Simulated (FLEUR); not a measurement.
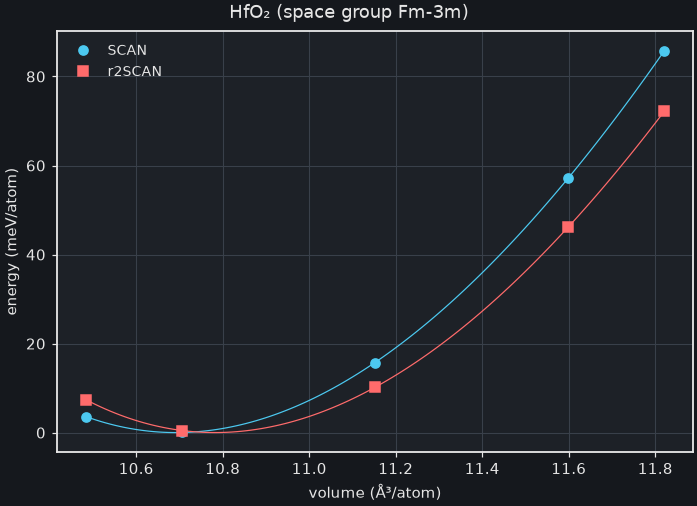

The plot gives the computed energy against volume, with one curve for each functional, for HfO₂ (space group Fm-3m).

Method: all-electron LAPW DFT, no spin polarisation; energies at scaled volumes of the given cell, shape and fractions fixed, counted from the fit's minimum, third-order Birch-Murnaghan fit (FLEUR MaX-R8.1 (later development tree)). All runs: no spin polarisation.

- k mesh: 9×9×9
- occupations: Fermi–Dirac
- smearing width: 0.05 eV
- potentials: all electron

Give the values behind the plot as a table.

SCAN:
```tsv
volume (Å³/atom)	energy (meV/atom)
10.48	3.59
10.71	0.06
11.15	15.71
11.60	57.19
11.82	85.82
```

r2SCAN:
```tsv
volume (Å³/atom)	energy (meV/atom)
10.48	7.40
10.71	0.47
11.15	10.18
11.60	46.16
11.82	72.27
```
